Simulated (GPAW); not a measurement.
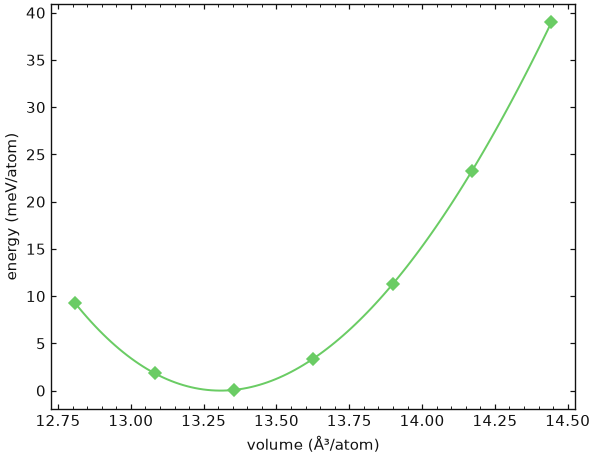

The picture above shows the energy against volume.

Calculation (GPAW 26.7.0): PAW DFT in plane waves, on a grid or in atomic orbitals, no spin polarisation; energies at scaled volumes of the given cell, shape and fractions fixed, counted from the fit's minimum, third-order Birch-Murnaghan fit. Level: LDA.

For which of these solids was it computed?
A. BAs, F-43m (No. 216)
B. AlP, F-43m (No. 216)
C. TaS₂, P6_3/mmc (No. 194)

A, BAs: energy from 0.07 meV/atom to 38.97 meV/atom, V0 13.31 Å³/atom, B0 148 GPa. The others give: TaS₂, energy from 0.42 meV/atom to 59.74 meV/atom, V0 19.65 Å³/atom, B0 143 GPa; AlP, energy from 0.31 meV/atom to 23.34 meV/atom, V0 20.09 Å³/atom, B0 90.2 GPa.

For TaS₂, limits of the calculation: coarse k mesh; the atomic fractions, and in a volume scan the shape, are frozen while scaling, which makes layered, chain and framework solids too stiff.

Run times: 3 timed runs behind this (LDA equation of state; inputs of 2 to 6 atoms) took 67 s to 5.6 min of wall time each, on one thread of Arm Neoverse V1 or Intel Xeon at 2.7 GHz. The hosts were shared, so the times are rough.
